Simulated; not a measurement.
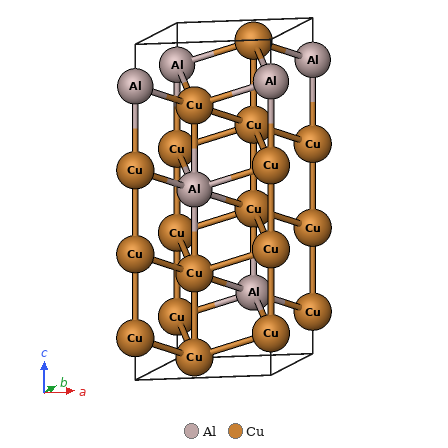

System: AlCu₃, space group Fm-3m (No. 225). The picture shows the cell.

Structure:
```yaml
crystal:
  lattice:
    - [2.89067, -2.89067, 0.00000]
    - [2.89067, 0.00000, -2.89067]
    - [5.78134, 5.78134, 5.78134]
  atoms:
    - { symbol: Al, position: [0.66667, 0.66667, 0.20833] }
    - { symbol: Al, position: [0.00000, 0.00000, 0.87500] }
    - { symbol: Al, position: [0.33333, 0.33333, 0.54167] }
    - { symbol: Cu, position: [0.66667, 0.66667, 0.70833] }
    - { symbol: Cu, position: [0.00000, 0.00000, 0.37500] }
    - { symbol: Cu, position: [0.33333, 0.33333, 0.04167] }
    - { symbol: Cu, position: [0.66667, 0.66667, 0.45833] }
    - { symbol: Cu, position: [0.00000, 0.00000, 0.12500] }
    - { symbol: Cu, position: [0.33333, 0.33333, 0.79167] }
    - { symbol: Cu, position: [0.66667, 0.66667, 0.95833] }
    - { symbol: Cu, position: [0.00000, 0.00000, 0.62500] }
    - { symbol: Cu, position: [0.33333, 0.33333, 0.29167] }
```

Calculation: rigid opening of a crystal across a plane by lengthening cell vector c along the normal, one cut a cell, unrelaxed, by plane-wave density functional theory with PAW datasets, free energies less that of the undisturbed cell; scalar-relativistic. Level: r2SCAN, no spin polarisation.

```json
{"setting": "wave cutoff", "value": "500 eV"}
{"setting": "k mesh", "value": "13×13×5"}
{"setting": "occupations", "value": "Gaussian"}
{"setting": "smearing width", "value": "0.15 eV"}
{"setting": "k shift", "value": "(0, 0, 0) (mesh steps)"}
{"setting": "start", "value": "relaxed"}
{"setting": "height of the cut", "value": "0 (fraction of cell vector c)"}
```

Predict the separation energy and traction against opening. The opening takes the values 0.0, 0.5, 1.0, 3.0 Å.

The separation energy rises from 0.0 mJ/m² at opening 0.0 Å to 3909.6 mJ/m² at 3.0 Å. The traction goes from 0.28 GPa at opening 0.0 Å to 2.70 GPa at 3.0 Å, not monotonically, with a high of 23.20 GPa at 0.5 Å.

| opening (Å) | separation energy (mJ/m²) | traction (GPa) |
| --- | --- | --- |
| 0.0 | 0.0 | 0.28 |
| 0.5 | 805.0 | 23.20 |
| 1.0 | 1936.8 | 20.63 |
| 3.0 | 3909.6 | 2.70 |

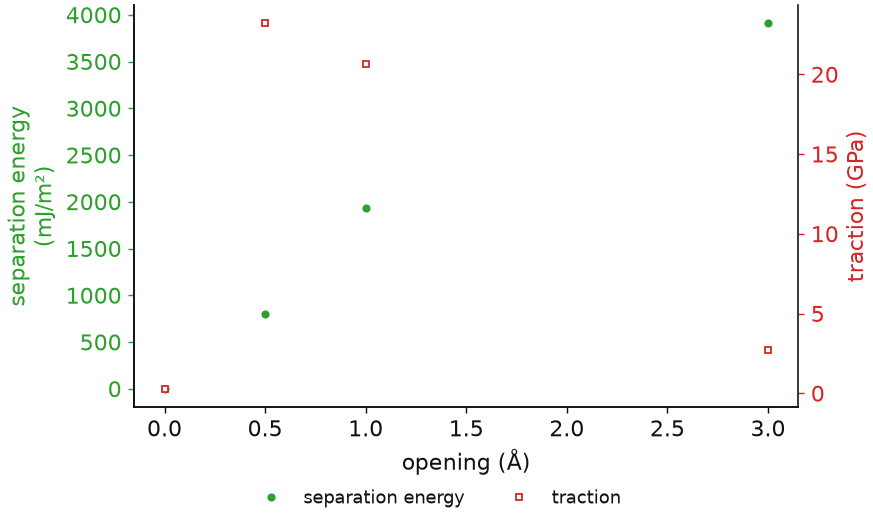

Cost: 4 of the runs behind this (r2SCAN single point; inputs of 12 atoms) needed 2.9 to 5.3 min of wall time each, on 2 threads of Intel Xeon at 2.5 GHz (Skylake/Cascade Lake). Launch command: `dft run input.yaml --threads 2 --pin off --max-ram 5120MiB --backend cpu --events-out ev --progress --plain --runs-dir out`. The hosts were shared, and the program was a development build.
